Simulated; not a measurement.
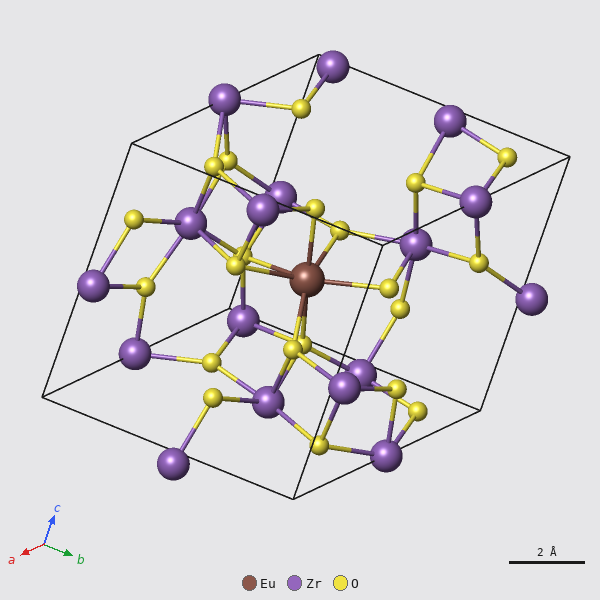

The image is a ball-and-stick drawing of a crystal, viewed from a general direction. The lines enclose the supercell; boundary atoms appear with their images. The host is ZrO2, in a cell of 24 sites, and the cell is neutral.

What kind of defect was put in?

Answer. Europium on a zirconium site (a substitutional impurity). It is bonded to seven O at about 2.2 to 2.4 Å. Not all metal-metal contacts are counted.

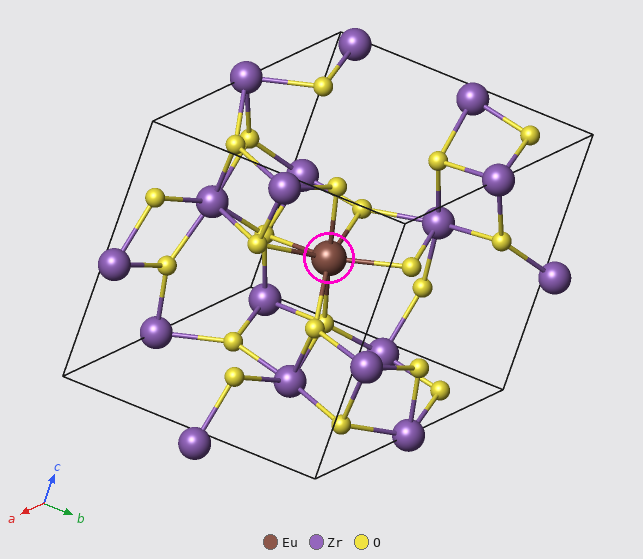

The same cell with a ring at the defect's site.

The atoms were relaxed in the host's cell with DFT PBE+U, scalar-relativistic, plane waves, PAW.

Cost: the PBE+U relaxation behind this (24 atoms in its input) took 82 s (wall time) on 8 threads of Arm Neoverse V2, with a peak memory of 1.6 GiB. The machine was shared with other jobs. The program was a development build.
